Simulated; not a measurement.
**Run report: Al, single-point calculation**

The run: single-point calculation of Al (1 atom in the cell). Method and program: DFT r2SCAN, scalar-relativistic, plane waves, PAW, no spin polarisation.

The structure derives from a Materials Project entry. It belongs to a series of runs on one base structure; here: strain +0.0175 x Voigt [0, 0, 0, 1, 0, 0], atoms carried along.

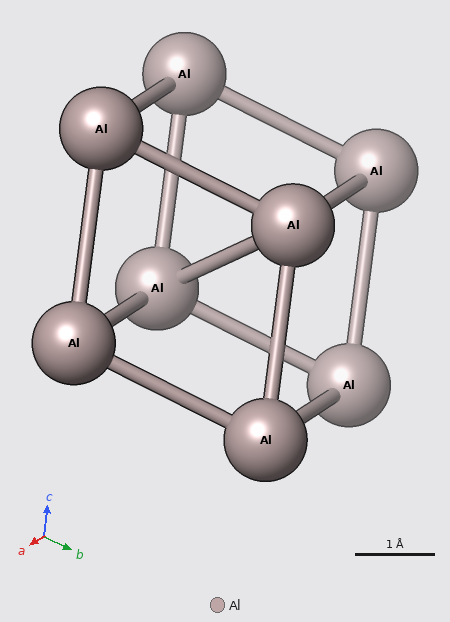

Figure 1. The structure (ball-and-stick view of the cell of the calculation, seen slightly off an axis). An atom can appear more than once, as a periodic image. Near neighbours in the periodic cell (some may lie outside the picture): Al has 8 Al at 2.74 to 2.77 Å.

**Summary**

- outcome: converged
- space group (tolerance 0.01 Å): Fmmm (69)
- electrons treated: 3
- free energy: −540.2980 eV
- Fermi energy: 8.237 eV
- gap on the k-point mesh: none (metallic)
- pressure: 0.49 GPa
- largest force (length of the vector): under 0.001 eV/Å
- hardware: 1 thread of Arm Neoverse V1, 24 GiB of memory available, shared host
- wall time: 22 s
- peak memory: 0.44 GiB

**The input**
```yaml
crystal:
  lattice:
    - [-1.59121869, 1.6051418535, 1.6051418535]
    - [1.59121869, -1.5772955265, 1.5772955265]
    - [1.59121869, 1.5772955265, -1.5772955265]
  atoms:
    - { symbol: Al, position: [0.0, 0.0, 0.0] }
basis:
  ecutwfc: 500
kpoints:
  mp_grid: { grid: [20, 20, 20] }
hamiltonian:
  xc: r2scan
scf:
  occupations: { method: gaussian, width: 0.15 }
output:
  forces: true
  stress: true
  eigenvalues: true
  write_density: true
  write_potential: true
  elf: true
  volumetric_format: npy
```

Command:
```bash
dft run input.yaml --threads 1 --pin off --max-ram 2560MiB --backend cpu --events-out ev --progress --plain --runs-dir out
```

**The program's output**
```
Engine: dft, aarch64-unknown-linux-gnu
Pseudopotentials: kind: paw
Pseudopotential: Al, paw, valence charge 3, recommended cutoff 500 eV (meta_gga), Al.paw
Functional definition: r2SCAN
  parameter k0 = 0.174
  parameter k1 = 0.065
  parameter a1 = 4.9479
  exchange = r2scan_x(k0 = k0, k1 = k1, a1 = a1)
  correlation = r2scan_c
Crystal: 1 atoms, lattice volume = 16.114 Å³
Basis set: ecut = 500 eV, 393 PW (Γ), exchange–correlation on 96×80×80 points (64 copies of the dense FFT grid, shifted against one another)
Bands: 6, of which v1, the nominal top of the filled ones, is band 2 counted from 1 (1 counted from 0)
Symmetry: 8 space group operations
Space group: Fmmm (ITA 69), of the structure as read, at distance tolerance 2.5e-5 Å
k-points: 1166 of 8000
Non-local potential: Al, projectors of the file, l = 0: 2, l = 1: 2, l = 2: 1
PAW form: soft (Blöchl's): semilocal exchange-correlation on the pseudo side does not see the compensation charge
PAW frozen core: Al, regenerated for the run's functional (the file was generated under x = pbe(κ = 0.804, μ = 0.2195149727645171), c = pbe(β = 0.06672455060314922))
PAW one-centre angular grid: Al, 302 points (default); XC on 160 Gauss nodes
Initial density: superposition of atomic densities (neutral atoms: chi_scale 0, normalization atom), corrected by the library's trained network
Initial wavefunctions: pseudopotential atomic-orbital guess
Functional: x = r2scan, c = r2scan; τ floored in thin density (d = 2e-4 eV/Å³)
SCF iter   1: F=—  HF=-540.291658 eV  |F-HF|=—  |Δ(HF+E_count)|=         —  Δρ=4.07e-3  dr2=2.98e-3  dr2_τ=4.37e-3  ethr=1.77e-3  ⟨swp⟩=4.5  Hψ=60706  notcnv=0
preconditioner: auto → none  [metal: Δε(μ)=0.003 eV  Ē_g=14.346 eV  σ=0.150 eV  W_gap=0.01  n_scr=0 (ndim 8)  ℏωp=16.0 eV  f_vac=0.000  D(μ)=0.44/eV (n_scr^D=0)]
SCF iter   2: F=—  HF=-540.298283 eV  |F-HF|=—  |Δ(HF+E_count)|=   6.62e-3  Δρ=2.79e-3  dr2=1.38e-3  dr2_τ=2.79e-6  ethr=9.93e-5  ⟨swp⟩=2.1  Hψ=18196  notcnv=0  defer=20
SCF iter   3: F=—  HF=-540.298054 eV  |F-HF|=—  |Δ(HF+E_count)|=   2.29e-4  Δρ=1.49e-3  dr2=3.73e-4  dr2_τ=4.99e-7  ethr=4.59e-5  ⟨swp⟩=1.0  Hψ=6522  notcnv=0  defer=20
SCF iter   4: F=—  HF=-540.298003 eV  |F-HF|=—  |Δ(HF+E_count)|=   5.10e-5  Δρ=5.31e-4  dr2=4.67e-5  dr2_τ=3.71e-8  ethr=1.24e-5  ⟨swp⟩=1.0  Hψ=6513  notcnv=0  defer=20
SCF iter   5: F=—  HF=-540.297998 eV  |F-HF|=—  |Δ(HF+E_count)|=   5.49e-6  Δρ=1.10e-4  dr2=1.98e-6  dr2_τ=1.33e-9  ethr=1.56e-6  ⟨swp⟩=1.0  Hψ=6513  notcnv=0  defer=20
SCF iter   6: F=-540.297998 eV  HF=-540.297998 eV  |F-HF|=2.17e-9  |Δ(HF+E_count)|=   1.67e-7  Δρ=1.24e-5  dr2=2.44e-8  dr2_τ=1.78e-11  ethr=3.33e-9  ⟨swp⟩=6.5  Hψ=31188  notcnv=0
SCF 1 converged in 6 iterations: F = -540.297998 eV  dr2 = 2.44e-8
  greatest PAW one-centre occupation: 0.450 electrons in one spin orbital (limit 2), on the Al atom at site 0 (counted from 0), in its partial waves of l = 0
```

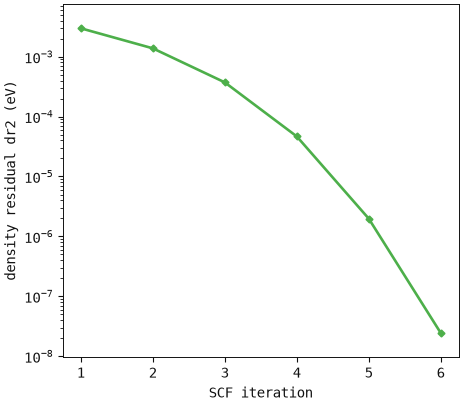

Figure 2. Convergence of the self-consistent field: density residual dr2 against the SCF iteration. The residual falls at every step.

```
SCF converged after 6 iterations
Free energy (F): -540.297998 eV
Harris-Foulkes:  -540.297998 eV  (|F-HF|=2.17e-9)
Internal energy: -540.293046 eV  (E = F + TS)
E sigma→0 (E₀):  -540.295522 eV
Entropy (-TS):   -0.004952 eV (-4.952 meV/atom)
Fermi energy:    8.236852 eV
--- Per-component energies (eV) ---
  E_band       = 10.396039
  E_kinetic    = 23.263661
  E_local      = 10.692385  (includes V_loc(G=0)·N_el)
  E_nonlocal   = 9.735311
  E_hartree    = 0.085044
  E_xc         = -36.815738
  E_vxc        = -31.307452  (∫ρ·V_xc dr)
  E_paw        = -473.094680  (= ΣΔE_a)
  E_vpaw       = -3.400993  (= ΣTr[D̂ρ^β])
  E_aug_tail   = -0.000001  (compensation charges beyond the density's cutoff)
  E_vtau       = 1.243024  (kinetic-family band-sum trace: ∫τ·v_τ [+ j·A + Jᵃ·Aᵃ] dr)
  E_ewald      = -74.098920
  E_core_change = -0.060108  (= ΣΔE_core)
  E_smearing   = -0.004952  (= −TS)
  E_closure    = -0.000000  (closes the sum)
  Σ components = -540.297998   (vs F -540.297998, Δ=0.00e0)
--- Forces (eV/Å), atoms counted from 1 ---
  atom   1  Al     0.00000000     0.00000000    -0.00000000
  max |Σ_I F_I| component: 2.11e-35 eV/Å
--- Stress (GPa, compression-positive) ---
        0.439635      -0.000000      -0.000000
       -0.000000       0.511588      -0.680033
       -0.000000      -0.680033       0.511588
  P = ⅓ Tr σ = 0.4876 GPa (4.876 kbar)
--- Band table (eV; the first three rows and the last of 1166) ---
  k-point 0: bands = ["-3.7922", "22.2345", "22.3220", "22.5018", "24.2736", "24.5450"]
  k-point 1: bands = ["-3.7145", "21.4111", "21.8487", "22.0265", "24.0797", "24.7477"]
  k-point 2: bands = ["-3.4818", "19.4659", "20.9730", "21.2458", "23.2225", "24.1095"]
  k-point 1165: bands = ["10.1983", "10.2826", "10.3749", "11.1636", "11.1675", "15.0215"]
```

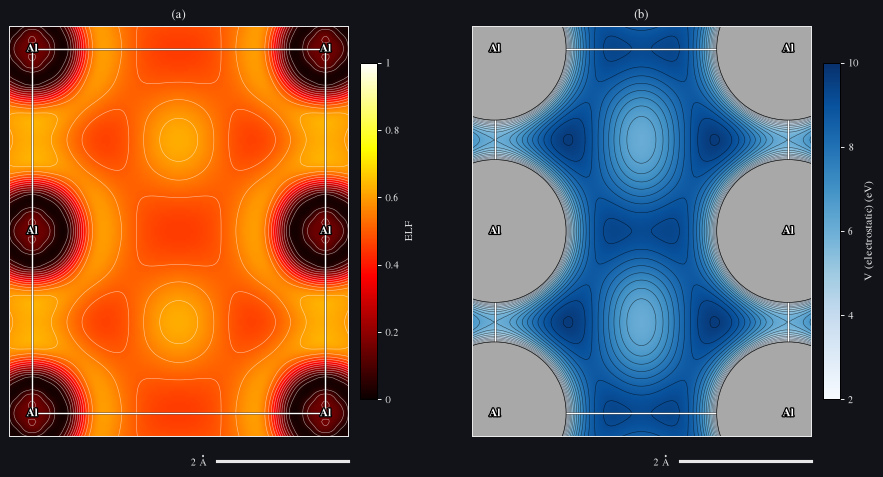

Figure 3. (a) ELF; (b) electrostatic potential energy of an electron on the (101) plane of the conventional cell. Grey discs, where drawn, cover atomic cores. Outside the cores the potential energy rises away from the atoms and is highest about 1.8 Å from the nearest atoms; outside the discs it spans about 7 eV, and its zero is arbitrary. The fields are those of the smooth PAW valence density.

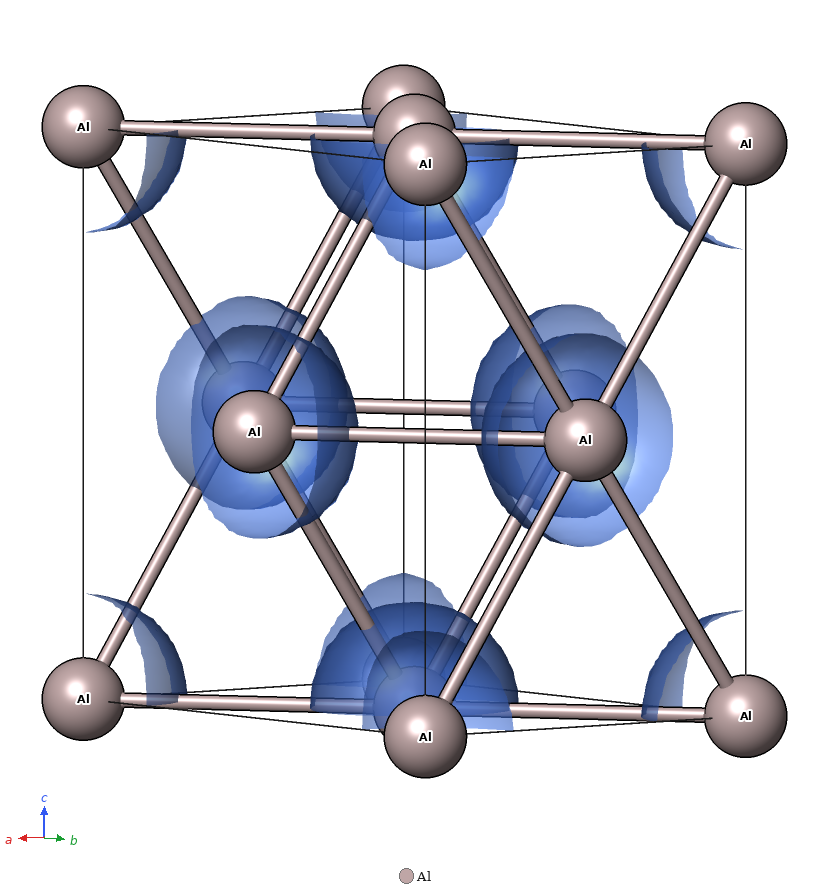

Figure 4. Isosurface of the electron localisation function at 0.45 (blue), seen at an oblique angle. Core shells and regions of very low density are left out. Sticks mark near contacts. The outline is the cell set on symmetry axes. Values along some short contacts: Al–Al (2.74 Å): the ELF peaks at about 0.65 between the atoms.
